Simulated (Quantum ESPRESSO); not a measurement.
# CoSi (Pm-3m) in Quantum ESPRESSO: equation of state, part 2 of 2

Quantum ESPRESSO 7.5. Earlier steps stand in the parts before.

### Step 3. Single point, PBE, collinear spin, ferromagnetic start, 10.33 Å³/atom

Input file pw.in:

```
&CONTROL
  calculation = 'scf'
  prefix = 'pwscf'
  outdir = './tmp'
  pseudo_dir = './pseudo'
  tprnfor = .true.
  tstress = .true.
  disk_io = 'nowf'
/
&SYSTEM
  ibrav = 0
  nat = 2
  ntyp = 2
  ecutwfc = 55
  ecutrho = 440
  nbnd = 20
  occupations = 'smearing'
  smearing = 'fd'
  degauss = 0.00367493
  nspin = 2
  starting_magnetization(1) = 0.1176
  starting_magnetization(2) = 0
/
&ELECTRONS
  conv_thr = 4d-10
  electron_maxstep = 120
  mixing_beta = 0.3
/
ATOMIC_SPECIES
Co    58.9332 Co_pbe_v1.2.uspp.F.UPF
Si    28.0850 Si.pbe-n-rrkjus_psl.1.0.0.UPF
CELL_PARAMETERS angstrom
   2.7437437974    0.0000000000    0.0000000000
   0.0000000000    2.7437437974    0.0000000000
   0.0000000000    0.0000000000    2.7437437974
ATOMIC_POSITIONS crystal
Co     0.0000000000    0.0000000000    0.0000000000
Si     0.5000000000    0.5000000000    0.5000000000
K_POINTS automatic
10 10 10 0 0 0
```

Potentials or basis: SSSP 1.3 efficiency PBE.

Command:

```
> OMP_NUM_THREADS=1 pw.x -in pw.in > pw.out
```

Run time: 48 s. Hardware: 1 thread of AMD EPYC 7R43 (Zen 3), shared host; peak memory 0.15 GiB.

Results (log left out):

| Quantity | Value |
| --- | --- |
| Free energy | -4217.2628 eV |
| Pressure | 10.1 GPa |
| Band gap on the k mesh | none (metal or under the smearing width) |
| Net moment | 0.51 μB per cell |
| Absolute moment | 0.54 μB per cell |
| Site moments | Co +0.52; Si +0.00 μB |
| Valence electrons inside the program's atomic spheres | Co 15.60; Si 1.94 |

### Step 4. Single point, PBE, collinear spin, ferromagnetic start, 10.54 Å³/atom

Changes to pw.in since step 3:

```diff
@@ -32,5 +32,5 @@
 CELL_PARAMETERS angstrom
-   2.7437437974    0.0000000000    0.0000000000
-   0.0000000000    2.7437437974    0.0000000000
-   0.0000000000    0.0000000000    2.7437437974
+   2.7626667664    0.0000000000    0.0000000000
+   0.0000000000    2.7626667664    0.0000000000
+   0.0000000000    0.0000000000    2.7626667664
 ATOMIC_POSITIONS crystal
```

Potentials or basis: SSSP 1.3 efficiency PBE.

Command:

```
> OMP_NUM_THREADS=1 pw.x -in pw.in > pw.out
```

pw.out:

```text
This program is part of the open-source Quantum ESPRESSO suite
     for quantum simulation of materials; please cite
[... 6 lines left out ...]
     using ibrav=0 with symmetry is DISCOURAGED, use correct ibrav instead

     G-vector sticks info
     --------------------
     sticks:   dense  smooth     PW     G-vecs:    dense   smooth      PW
     Sum         949     481    149                22119     7809    1419

     Using Slab Decomposition

     bravais-lattice index     =            0
     lattice parameter (alat)  =       5.2207  a.u.
     unit-cell volume          =     142.2925 (a.u.)^3
     number of atoms/cell      =            2
     number of atomic types    =            2
     number of electrons       =        21.00
     number of Kohn-Sham states=           20
     kinetic-energy cutoff     =      55.0000  Ry
     charge density cutoff     =     440.0000  Ry
     scf convergence threshold =      4.0E-10
     mixing beta               =       0.3000
     number of iterations used =            8  plain     mixing
     Exchange-correlation= PBE
                           (   1   4   3   4   0   0   0)

     celldm(1)=   5.220684  celldm(2)=   0.000000  celldm(3)=   0.000000
     celldm(4)=   0.000000  celldm(5)=   0.000000  celldm(6)=   0.000000

     crystal axes: (cart. coord. in units of alat)
               a(1) = (   1.000000   0.000000   0.000000 )
[... 108 lines left out ...]
        k(   55) = (   0.4000000  -0.5000000  -0.5000000), wk =   0.0060000
        k(   56) = (  -0.5000000  -0.5000000  -0.5000000), wk =   0.0010000

     Dense  grid:    22119 G-vectors     FFT dimensions: (  36,  36,  36)

     Smooth grid:     7809 G-vectors     FFT dimensions: (  25,  25,  25)

     Check: negative core charge=   -0.000018
     Generating pointlists ...
     new r_m :   0.3572 (alat units)  1.8650 (a.u.) for type    1
     new r_m :   0.3572 (alat units)  1.8650 (a.u.) for type    2

     Initial potential from superposition of free atoms

     starting charge      19.9994, renormalised to      21.0000
     Starting wfcs are   17 randomized atomic wfcs +    3 random wfcs

     Self-consistent Calculation

     iteration #  1     ecut=    55.00 Ry     beta= 0.30
     Davidson diagonalization with overlap
     ethr =  1.00E-02,  avg # of iterations =  5.8

     total energy              =    -304.57142197 Ry
     estimated scf accuracy    <      15.73491555 Ry
[... 134 lines left out ...]
     iteration # 15     ecut=    55.00 Ry     beta= 0.30
     Davidson diagonalization with overlap
     ethr =  1.60E-11,  avg # of iterations =  2.0

     Magnetic moment per site  (integrated on atomic sphere of radius R)
     atom   1 (R=0.357)  charge= 15.6132  magn=  0.5399
     atom   2 (R=0.357)  charge=  1.9562  magn=  0.0014

     End of self-consistent calculation

     Number of k-points >= 100: set verbosity='high' to print the bands.

     the Fermi energy is    17.7673 ev

!    total energy              =    -309.96462754 Ry
     estimated scf accuracy    <          1.5E-10 Ry
     smearing contrib. (-TS)   =      -0.00110587 Ry
     internal energy E=F+TS    =    -309.96352167 Ry

     The total energy is F=E-TS. E is the sum of the following terms:
     one-electron contribution =    -195.83632229 Ry
     hartree contribution      =     111.65523636 Ry
     xc contribution           =     -39.13273527 Ry
     ewald contribution        =    -186.64970048 Ry

     total magnetization       =     0.53 Bohr mag/cell
     absolute magnetization    =     0.56 Bohr mag/cell

     convergence has been achieved in  15 iterations

     Forces acting on atoms (cartesian axes, Ry/au):

     atom    1 type  1   force =     0.00000000    0.00000000    0.00000000
     atom    2 type  2   force =     0.00000000    0.00000000    0.00000000

     Total force =     0.000000     Total SCF correction =     0.000000

     Computing stress (Cartesian axis) and pressure

          total   stress  (Ry/bohr**3)                   (kbar)     P=       51.53
   0.00035027   0.00000000   0.00000000           51.53        0.00        0.00
   0.00000000   0.00035027   0.00000000            0.00       51.53        0.00
   0.00000000   0.00000000   0.00035027            0.00        0.00       51.53

=------------------------------------------------------------------------------=
   JOB DONE.
=------------------------------------------------------------------------------=
```

Run time: 51 s. Hardware: 1 thread of AMD EPYC 7R43 (Zen 3), shared host; peak memory 0.15 GiB.

Results:

```yaml
Free_energy: -4217.2836 eV
Pressure: 5.2 GPa
Band_gap_on_the_k_mesh: none (metal or under the smearing width)
Net_moment: 0.53 μB per cell
Absolute_moment: 0.56 μB per cell
Site_moments: Co +0.54; Si +0.00 μB
Valence_electrons_inside_the_program's_atomic_spheres: Co 15.61; Si 1.96
```

### Step 5. Single point, PBE, collinear spin, ferromagnetic start, 10.76 Å³/atom

Changes to pw.in since step 4:

```diff
@@ -32,5 +32,5 @@
 CELL_PARAMETERS angstrom
-   2.7626667664    0.0000000000    0.0000000000
-   0.0000000000    2.7626667664    0.0000000000
-   0.0000000000    0.0000000000    2.7626667664
+   2.7813340000    0.0000000000    0.0000000000
+   0.0000000000    2.7813340000    0.0000000000
+   0.0000000000    0.0000000000    2.7813340000
 ATOMIC_POSITIONS crystal
```

Command:

```
> OMP_NUM_THREADS=1 pw.x -in pw.in > pw.out
```

Wall time 51 s (1 thread of AMD EPYC 7R43 (Zen 3), shared host); peak memory 0.15 GiB.

The run converged. Its results:

```yaml
Free_energy: -4217.2915 eV
Pressure: 0.6 GPa
Band_gap_on_the_k_mesh: none (metal or under the smearing width)
Net_moment: 0.54 μB per cell
Absolute_moment: 0.58 μB per cell
Site_moments: Co +0.56; Si +0.00 μB
Valence_electrons_inside_the_program's_atomic_spheres: Co 15.63; Si 1.97
```

### Step 6. Single point, PBE, collinear spin, ferromagnetic start, 10.97 Å³/atom

Changes to pw.in since step 5:

```diff
@@ -32,5 +32,5 @@
 CELL_PARAMETERS angstrom
-   2.7813340000    0.0000000000    0.0000000000
-   0.0000000000    2.7813340000    0.0000000000
-   0.0000000000    0.0000000000    2.7813340000
+   2.7997539673    0.0000000000    0.0000000000
+   0.0000000000    2.7997539673    0.0000000000
+   0.0000000000    0.0000000000    2.7997539673
 ATOMIC_POSITIONS crystal
```

Potentials or basis: SSSP 1.3 efficiency PBE.

Command:

```
> OMP_NUM_THREADS=1 pw.x -in pw.in > pw.out
```

Run time: 59 s. Hardware: 1 thread of AMD EPYC 7R43 (Zen 3), shared host; peak memory 0.16 GiB.

The run converged. Its results:

```
Free energy                                           : -4217.2878 eV
Pressure                                              : -3.5 GPa
Band gap on the k mesh                                : none (metal or under the smearing width)
Net moment                                            : 0.55 μB per cell
Absolute moment                                       : 0.60 μB per cell
Site moments                                          : Co +0.57; Si -0.00 μB
Valence electrons inside the program's atomic spheres : Co 15.64; Si 1.99
```

### Step 7. Single point, PBE, collinear spin, ferromagnetic start, 11.19 Å³/atom

Changes to pw.in since step 6:

```diff
@@ -32,5 +32,5 @@
 CELL_PARAMETERS angstrom
-   2.7997539673    0.0000000000    0.0000000000
-   0.0000000000    2.7997539673    0.0000000000
-   0.0000000000    0.0000000000    2.7997539673
+   2.8179346973    0.0000000000    0.0000000000
+   0.0000000000    2.8179346973    0.0000000000
+   0.0000000000    0.0000000000    2.8179346973
 ATOMIC_POSITIONS crystal
```

Command:

```
> OMP_NUM_THREADS=1 pw.x -in pw.in > pw.out
```

Run time: 51 s. Hardware: 1 thread of AMD EPYC 7R43 (Zen 3), shared host; peak memory 0.16 GiB.

The run converged. Its results:

| Property | Result |
| --- | --- |
| Free energy | -4217.2735 eV |
| Pressure | -7.3 GPa |
| Band gap on the k mesh | none (metal or under the smearing width) |
| Net moment | 0.56 μB per cell |
| Absolute moment | 0.62 μB per cell |
| Site moments | Co +0.58; Si -0.00 μB |
| Valence electrons inside the program's atomic spheres | Co 15.66; Si 2.00 |

### Step 8. Single point, PBE, collinear spin, ferromagnetic start, 11.40 Å³/atom

Changes to pw.in since step 7:

```diff
@@ -32,5 +32,5 @@
 CELL_PARAMETERS angstrom
-   2.8179346973    0.0000000000    0.0000000000
-   0.0000000000    2.8179346973    0.0000000000
-   0.0000000000    0.0000000000    2.8179346973
+   2.8358838098    0.0000000000    0.0000000000
+   0.0000000000    2.8358838098    0.0000000000
+   0.0000000000    0.0000000000    2.8358838098
 ATOMIC_POSITIONS crystal
```

Command:

```
> OMP_NUM_THREADS=1 pw.x -in pw.in > pw.out
```

Run time: 57 s. Hardware: 1 thread of AMD EPYC 7R43 (Zen 3), shared host; peak memory 0.17 GiB.

Results (log left out):

| Property | Result |
| --- | --- |
| Free energy | -4217.2499 eV |
| Pressure | -10.5 GPa |
| Band gap on the k mesh | none (metal or under the smearing width) |
| Net moment | 0.57 μB per cell |
| Absolute moment | 0.64 μB per cell |
| Site moments | Co +0.60; Si -0.01 μB |
| Valence electrons inside the program's atomic spheres | Co 15.67; Si 2.01 |

### Step 9. Equation of state, PBE, collinear spin, ferromagnetic start

Potentials or basis: SSSP 1.3 efficiency PBE.

This step only gathers the single runs of the series.

What came out:

| Property | Result |
| --- | --- |
| Equilibrium volume | 10.79 Å³/atom |
| Bulk modulus | 213 GPa |
| Pressure derivative of the bulk modulus | 3.8 |

Energy against volume, from the lowest point:
| volume (Å³/atom) | energy (meV/atom) |
| --- | --- |
| 10.112 | 31.71 |
| 10.328 | 14.38 |
| 10.543 | 3.97 |
| 10.758 | 0.00 |
| 10.973 | 1.86 |
| 11.188 | 8.99 |
| 11.403 | 20.84 |

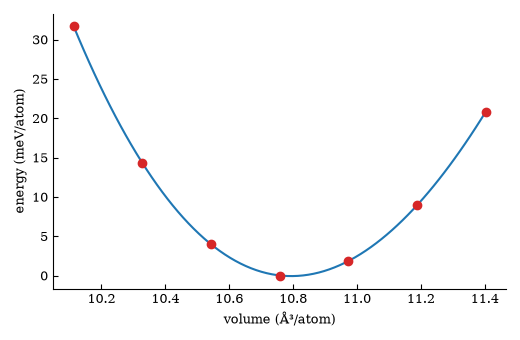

E(V) and its fit.
